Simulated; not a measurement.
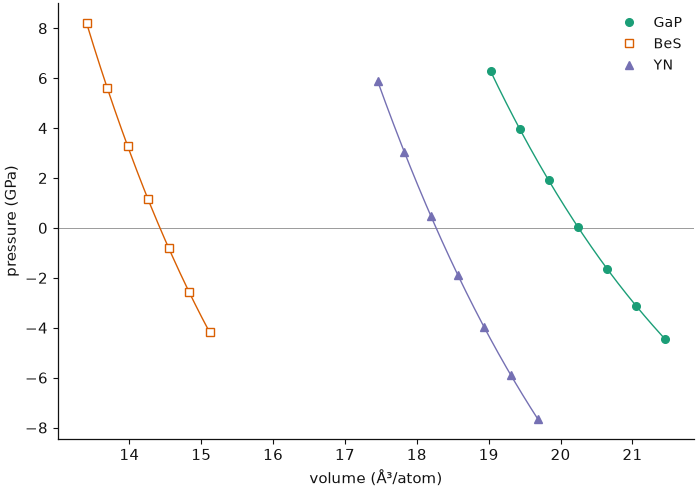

Caption: Pressure against volume, with one curve for each compound, for BeS, GaP and YN (all in space group F-43m (No. 216)).

Settings that differ: GaP: k mesh 8×8×8; BeS: k mesh 9×9×9; YN: k mesh 9×9×9.

The fitted equilibrium volumes, smallest first, are BeS 14.425, YN 18.268, GaP 20.250 Å³/atom. The fitted bulk moduli, smallest first, are GaP 87.8, BeS 97.5, YN 118.4 GPa. For GaP, the pressure falls from 6.28 GPa at volume 19.03 Å³/atom to −4.46 GPa at 21.45 Å³/atom, and changes sign near 20.25 Å³/atom. For BeS, the pressure falls from 8.20 GPa at volume 13.40 Å³/atom to −4.18 GPa at 15.12 Å³/atom, and changes sign near 14.43 Å³/atom. For YN, the pressure falls from 5.89 GPa at volume 17.45 Å³/atom to −7.65 GPa at 19.68 Å³/atom, and changes sign near 18.27 Å³/atom.

How it was computed, with an electronic-structure code: plane-wave DFT, no spin polarisation; energies at scaled volumes of the given cell, shape and fractions fixed, counted from the fit's minimum, third-order Birch-Murnaghan fit. Level: r2SCAN.

```json
{"setting": "occupations", "value": "Fermi–Dirac"}
{"setting": "smearing width", "value": "0.05 eV"}
{"setting": "potentials", "value": "built-in PAW"}
{"setting": "wave cutoff", "value": "500 eV"}
{"setting": "density cutoff", "value": "2000 eV"}
```

Run times: 3 timed runs behind this (r2SCAN equation of state; inputs of 2 atoms) took 11 to 28 s of wall time each, on 1 to 2 threads of Arm Neoverse V1 or Intel Xeon at 2.3 GHz. The hosts were shared, so the times are rough. The program was a development build.
